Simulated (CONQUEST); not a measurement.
## A series of single points on SnSb

System: SnSb (4 atoms in the cell).
Method: Kohn-Sham DFT of a periodic cell, PBEsol, PseudoDojo NC PBEsol, no spin polarisation (CONQUEST 1.3).

The 7 runs differ only in the geometry, by an even scaling of the cell at fixed fractional positions. The structure derives from an entry of the Crystallography Open Database.

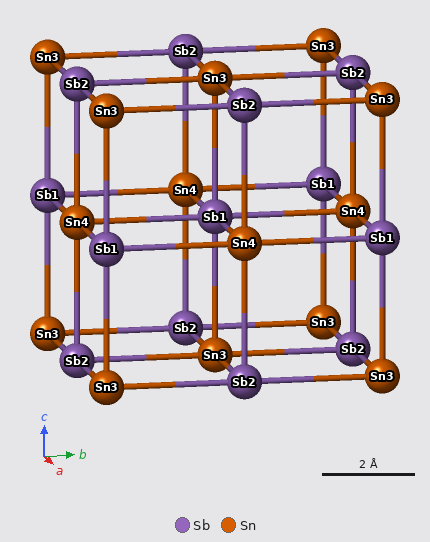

Figure 1. The structure of run 4 (ball-and-stick view of the cell 2 times as large as that of the calculation, set on its symmetry axes, seen slightly off an axis; atoms are numbered from 1 in the order of the input).

## Input of run 4
```
IO.Title SnSb
IO.Coordinates coords.dat
IO.FractionalAtomicCoords T
IO.Iprint 2
IO.Iprint_init 1
General.NumberOfSpecies 2
General.PseudopotentialType hamann
AtomMove.TypeOfRun static
AtomMove.FullStress T
Grid.PointsAlongX 48
Grid.PointsAlongY 48
Grid.PointsAlongZ 60
DM.SolutionMethod diagon
Diag.MPMesh T
Diag.GammaCentred T
Diag.MPMeshX 6
Diag.MPMeshY 6
Diag.MPMeshZ 5
Diag.kT 0.00183747
minE.SCTolerance 1e-6
SC.MaxIters 100
IO.AtomChargeOutput T
%block ChemicalSpeciesLabel
1 121.750 Sb
2 118.710 Sn
%endblock
```

Command:
```bash
OMP_NUM_THREADS=1 Conquest
```

Lattice vectors (Å) and fractional positions of run 4:
```
   4.334565    0.000000    0.000000
   0.000000    4.334565    0.000000
   0.000000    0.000000    6.130000
Sb  0.000000  0.000000  0.500000
Sb  0.500000  0.500000  0.000000
Sn  0.000000  0.000000  0.000000
Sn  0.500000  0.500000  0.500000
```

Run 2 has the same physical settings and fractional positions; its lattice vectors (Å) are:
```
   4.275982    0.000000    0.000000
   0.000000    4.275982    0.000000
   0.000000    0.000000    6.047152
```

## Results, with one run withheld

| run | volume per atom (Å³) | free energy per atom, from the lowest run given (meV) | pressure (GPa) |
| --- | --- | --- | --- |
| 1 | 27.066 | 11.59 | 3.15 |
| 2 | 27.642 | ? | ? |
| 3 | 28.217 | 0.00 | 0.11 |
| 4 | 28.793 | 1.99 | −1.21 |
| 5 | 29.369 | 7.71 | −2.04 |
| 6 | 29.945 | 16.69 | −3.07 |
| 7 | 30.521 | 29.39 | −3.96 |

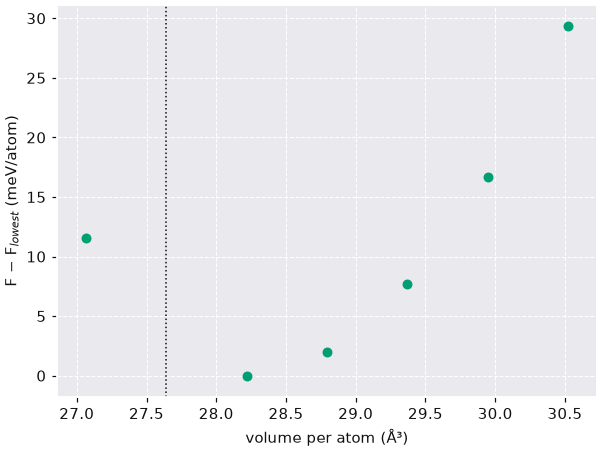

Figure 2. Free energy per atom of the runs given; the dotted line marks run 2.

Fit the runs given and predict run 2.

A cubic polynomial in V^(−2/3) (the Birch–Murnaghan form), fitted to the 6 runs given, misses them by at most 0.23 meV per atom. With x = V^(−2/3) − 0.10607 Å⁻², it reads F = 3.0014 − 3480.6 x + 1.033e+06 x² + 9.4309e+06 x³ (meV per atom). At run 2 it gives 3.15 meV per atom, and the run itself gives 3.02. The slope of the fit gives a pressure −dF/dV of 1.55 GPa there, and the run prints 1.68 GPa. The two needn't agree exactly: the fit is approximate, and the printed stress carries an error of its own. The fit has its minimum at 28.286 Å³ per atom, where V d²F/dV² gives 63.1 GPa: the bulk modulus at this level, since symmetry fixes the shape and the positions.

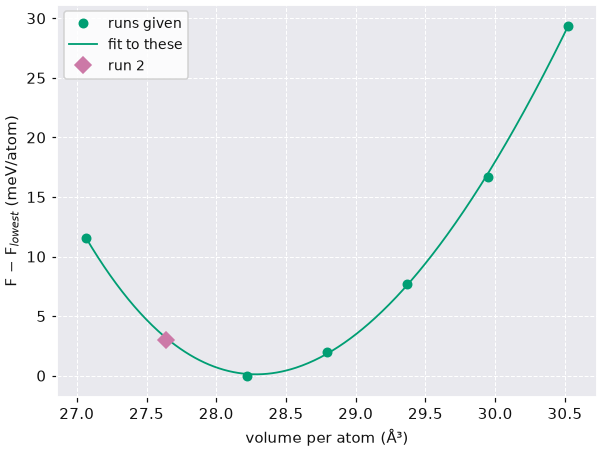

Figure 3. The fit and the withheld run.

## Some lines of the output (run 2)
```
[...]
      Using Fermi-Dirac smearing
          Free Energy (E-TS)               :      -338.795302418636879 Ha
          DFT Total Energy                 :      -338.780333004543536 Ha
          Free Energy (E-TS)               :      -338.787213780186562 Ha
          DFT Total Energy                 :      -338.785851857980560 Ha
          Free Energy (E-TS)               :      -338.786737865526220 Ha
          DFT Total Energy                 :      -338.786112552235068 Ha
          Free Energy (E-TS)               :      -338.786731972102643 Ha
          DFT Total Energy                 :      -338.786122948652064 Ha
          Free Energy (E-TS)               :      -338.786732983618833 Ha
          DFT Total Energy                 :      -338.786123551799335 Ha
      | Free Energy as E-TS      =      -338.786732983618833 Ha
      |* DFT total energy        =      -338.786123551799335 Ha
    force: Average pressure:      1.68432852 GPa
```

Notes: With a small basis of atomic orbitals these values can differ much from converged plane-wave results.

Run times: 7 timed runs behind this (PBEsol equation of state) took 45 to 48 s of wall time each (median 46 s), on one thread of Intel Xeon Platinum 8488C (Sapphire Rapids). The hosts were shared with other jobs, which can slow a run.
